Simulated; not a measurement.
WC: several calculations on one system

**1. Relaxation**

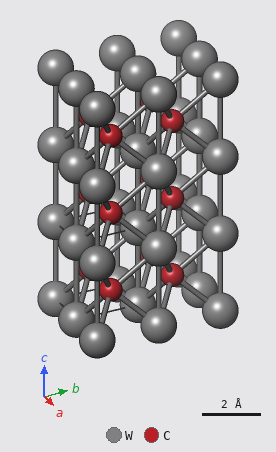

Starting structure of solid WC (set up in P-6m2). The picture is a ball-and-stick view of the cell of the calculation, repeated 2 × 2 × 3 with one cell outlined, seen slightly off an axis.

Case: biaxial strain in the a-b plane of +3.0 %; c and atoms relaxed.

These are results of DFT r2SCAN, scalar-relativistic, plane waves, PAW, not measurements.

Input file:
```yaml
crystal:
  lattice:
    - [2.9994587752, 0.0, 0.0]
    - [-1.4997293876, 2.5976074969, 0.0]
    - [0.0, 0.0, 2.7851395352]
  atoms:
    - { symbol: W, position: [0.0, 0.0, 0.0] }
    - { symbol: C, position: [0.6666666667, 0.3333333333, 0.5] }
basis:
  ecutwfc: 500
kpoints:
  mp_grid: { grid: [24, 24, 18] }
hamiltonian:
  xc: r2scan
scf:
  occupations: { method: gaussian, width: 0.1 }
output:
  forces: true
  stress: true
  eigenvalues: true
relax:
  adjacent_minimum: "off"
  f_tol: 0.008
  max_steps: 40
  cell: { stress_tol: 0.015, fix: [a, b, gamma] }
```

Launched with:
```bash
dft run input.yaml --threads 1 --pin off --max-ram 2560MiB --backend cpu --events-out ev --progress --plain --runs-dir out
```

Question: What does the optimiser find from here?

Answer: After 2 accepted moves (4 points after the start) the energy has fallen by 2.2 meV per atom. All forces vanish by symmetry, so only the cell relaxes. The pressure goes from −12.69 to −15.99 GPa. The line search rejected the trial step at point 1 of the run, counted from 0. At 1 point the geometry stayed and the basis and grid were re-selected for the new cell (energy shift of less than 0.05 meV per atom at most each time). No atom moves by more than 0.005 Å relative to the cell. The volume changes by +0.8 %, with a = b unchanged at 2.999 Å, c 2.785 → 2.808 Å (+0.8 %). Near-neighbour distances that change, for instance: W1–W1 2.785 → 2.808 Å, W1–C2 2.222 → 2.229 Å. The space group stays P-6m2 (No. 187).

Step by step:

```json
{"step": "0", "E − E(0), meV/atom": "0.00", "pressure, GPa": "-12.69", "volume, Å³/atom": "10.850", "note": ""}
{"step": "1", "E − E(0), meV/atom": "0.26", "pressure, GPa": "-19.28", "volume, Å³/atom": "11.034", "note": "rejected"}
{"step": "2", "E − E(0), meV/atom": "-2.13", "pressure, GPa": "-16.08", "volume, Å³/atom": "10.942", "note": ""}
{"step": "3", "E − E(0), meV/atom": "-2.13", "pressure, GPa": "-15.99", "volume, Å³/atom": "10.940", "note": ""}
{"step": "4", "E − E(0), meV/atom": "-2.17", "pressure, GPa": "-15.99", "volume, Å³/atom": "10.940", "note": "same geometry, new basis"}
```

**2. Relaxation**

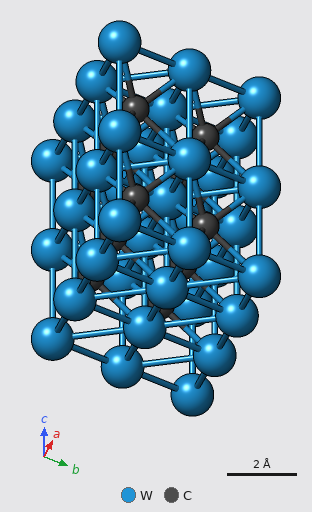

Starting structure of a crystal of WC (set up in P-6m2). A ball-and-stick model of the cell of the calculation, repeated 3 × 2 × 2 with one cell outlined, seen from a free direction.

Case: biaxial strain in the a-b plane of -3.0 %; c and atoms relaxed.

The calculation used DFT r2SCAN, scalar-relativistic, plane waves, PAW.

Input file:
```yaml
crystal:
  lattice:
    - [2.8247330213, 0.0, 0.0]
    - [-1.4123665106, 2.4462905554, 0.0]
    - [0.0, 0.0, 2.8872424102]
  atoms:
    - { symbol: W, position: [0.0, 0.0, 0.0] }
    - { symbol: C, position: [0.6666666667, 0.3333333333, 0.5] }
basis:
  ecutwfc: 500
kpoints:
  mp_grid: { grid: [24, 24, 18] }
hamiltonian:
  xc: r2scan
scf:
  occupations: { method: gaussian, width: 0.1 }
output:
  forces: true
  stress: true
  eigenvalues: true
relax:
  adjacent_minimum: "off"
  f_tol: 0.008
  max_steps: 40
  cell: { stress_tol: 0.015, fix: [a, b, gamma] }
```

Command:
```bash
dft run input.yaml --threads 1 --pin off --max-ram 2560MiB --backend cpu --events-out ev --progress --plain --runs-dir out
```

Question: Where does the relaxation end?

Answer: After 3 accepted moves (4 points after the start) the energy has fallen by 1.5 meV per atom. All forces vanish by symmetry, so only the cell relaxes. Pressure: 17.53 GPa at the start and 20.89 GPa at the end. The SCF was repeated once at an unchanged geometry on a basis and grid sized afresh for the cell, which shifted the energy by less than 0.05 meV per atom at most. No atom moves by more than 0.005 Å relative to the cell. Cell: a = b unchanged at 2.825 Å, c 2.887 → 2.868 Å (−0.7 %). Volume −0.7 %. Near-neighbour distances that change, for instance: W1–W1 2.887 → 2.868 Å, W1–C2 2.178 → 2.172 Å. The space group stays P-6m2 (No. 187). Cost: 3.2 min on 1 thread of Arm Neoverse V2 (shared host), peak memory 0.61 GiB.

**3. A change**

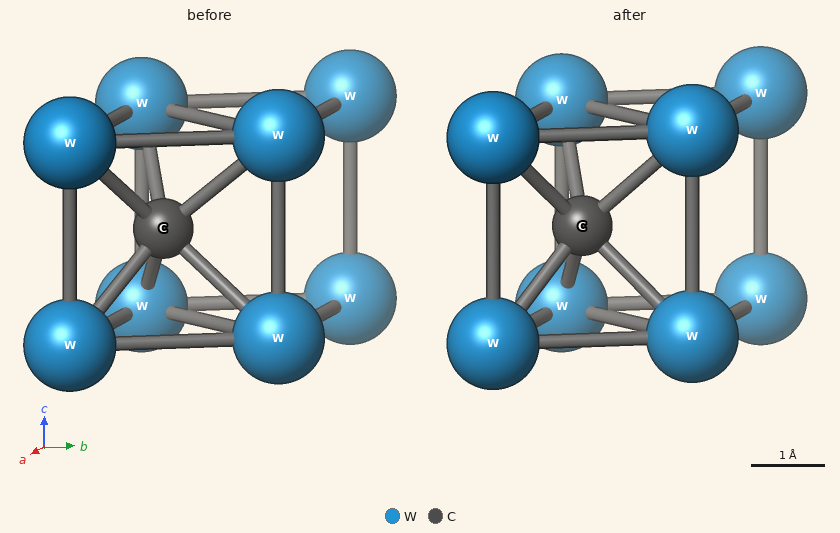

Left: crystalline WC (set up in P-6m2). Right: the same structure after one change, at the same scale. Style: ball-and-stick. Shown: the cell of the calculation, slightly off an axis.

Theory: DFT r2SCAN, scalar-relativistic, plane waves, PAW. Settings: plane-wave cutoff 500 eV; k-point mesh 24 × 24 × 18; occupations gaussian; smearing width 0.1 eV; no spin polarisation.

**What was changed?**

Biaxial strain in the a–b plane, −4.5 %, is applied. The c axis and the atoms are relaxed.

**And its effect?**

Energy change: +135 meV per atom. Pressure: 0.0 GPa before, 33.4 GPa after. The principal stresses (compression positive) are 0.0 GPa along c and 50.1 GPa across it. The volume changes by −7.2 %, with a = b 2.912 → 2.781 Å (−4.5 %), c 2.836 → 2.886 Å (+1.8 %). No atom moves by more than 0.005 Å relative to the cell. Some distances before and after: W–W 2.912 → 2.781 Å, W–W 2.836 → 2.886 Å, C–W 2.199 → 2.159 Å. The space group stays P-6m2 (No. 187).
